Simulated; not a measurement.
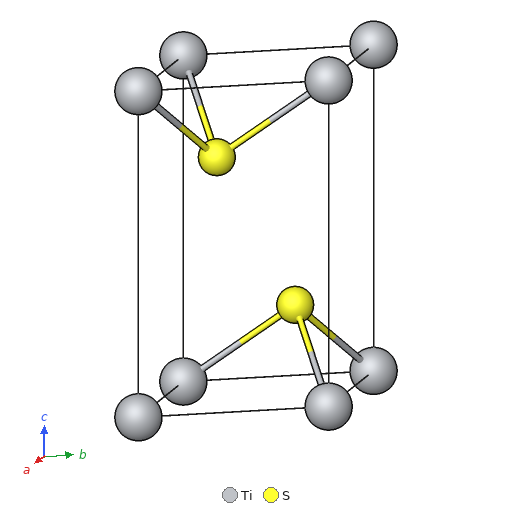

System: TiS₂, space group P-3m1 (No. 164). The picture shows the conventional cell.

Structure:
```yaml
crystal:
  lattice:
    - [3.41200, 0.00000, 0.00000]
    - [-1.70600, 2.95488, 0.00000]
    - [0.00000, 0.00000, 5.69500]
  atoms:
    - { symbol: Ti, position: [0.00000, 0.00000, 0.00000] }
    - { symbol: S, position: [0.33333, 0.66667, 0.25000] }
    - { symbol: S, position: [0.66667, 0.33333, 0.75000] }
```

One of the inputs:
```
crystal:
  lattice:
    - [3.4120005726, 0.0, 0.0]
    - [-1.7060002863, 2.9548791736, 0.0]
    - [0.0, 0.0, 5.695]
  atoms:
    - { symbol: Ti, position: [0.0, 0.0, 0.0] }
    - { symbol: S, position: [0.3333333333, 0.6666666667, 0.25] }
    - { symbol: S, position: [0.6666666667, 0.3333333333, 0.75] }
kpoints:
  mp_grid: { grid: [14, 14, 7] }
  band_path:
    path:
      - [0.0, 0.0, 0.0]
      - [0.5, 0.0, 0.0]
      - [0.3333333333, 0.3333333333, 0.0]
      - [0.0, 0.0, 0.0]
      - [0.0, 0.0, 0.5]
      - [0.5, 0.0, 0.5]
      - [0.3333333333, 0.3333333333, 0.5]
      - [0.0, 0.0, 0.5]
      - [0.5, 0.0, 0.5]
    npoints: 14
scf:
  occupations: { method: fermi_dirac, width: 0.05 }
hamiltonian:
  xc: pbesol
  pseudopotentials: { kind: paw }
output:
  forces: true
  stress: true
  eigenvalues: true
  efg: { contact_densities: true }
  populations: true
  bader: true
  dos: { projected: true, de: 0.2, e_range: [-14, 8] }
  write_density: true
  write_potential: true
  elf: true
  volumetric_format: npy
```

Run as:
```bash
dft run input.yaml --threads 1 --pin off --max-ram 6144MiB --backend cpu --events-out ev --progress --plain --runs-dir out
```

Computed with an electronic-structure code: periodic Kohn-Sham DFT of a crystal at fixed atoms, scaled to the stated factor times the given cell; pressure positive in compression. Level: PBEsol.

method frozen-core PAW; relativity scalar; k mesh 14×14×7; occupations Fermi–Dirac; smearing width 0.05 eV; wave cutoff 420 eV; PAW set soft_2.

V(given) is 19.14 Å³/atom.

Predict the pressure and largest field gradient Vzz against V/V(given). The V/V(given) takes the values 0.94, 0.96, 0.98, 0.99, 1.00, 1.01, 1.02, 1.04, 1.06.

The pressure falls from 2.8 GPa at V/V(given) 0.94 to −8.2 GPa at 1.06, and changes sign near 0.96. The largest field gradient Vzz rises from −2.357 1e21 V/m² at V/V(given) 0.94 to −1.835 1e21 V/m² at 1.06. The volume at zero pressure from a fit of the pressures is 18.4 Å³/atom. The bulk modulus from that fit is 105 GPa.

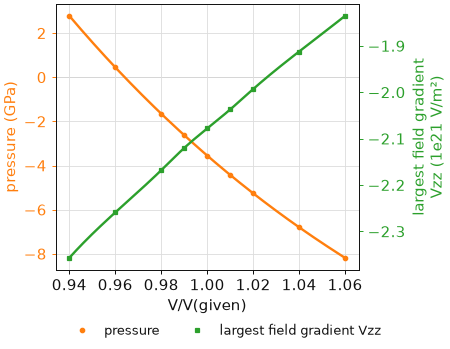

Keep in mind: PAW files made with PBE; no gap: field gradients move with the k mesh; the atomic fractions, and in a volume scan the shape, are frozen while scaling, which makes layered, chain and framework solids too stiff.

Cost: 9 timed runs behind this (inputs of 3 atoms) took 5.2 to 28 s of wall time each (median 8 s), on one thread of Intel Xeon Platinum 8488C (Sapphire Rapids). The hosts were shared, and the program was a development build.
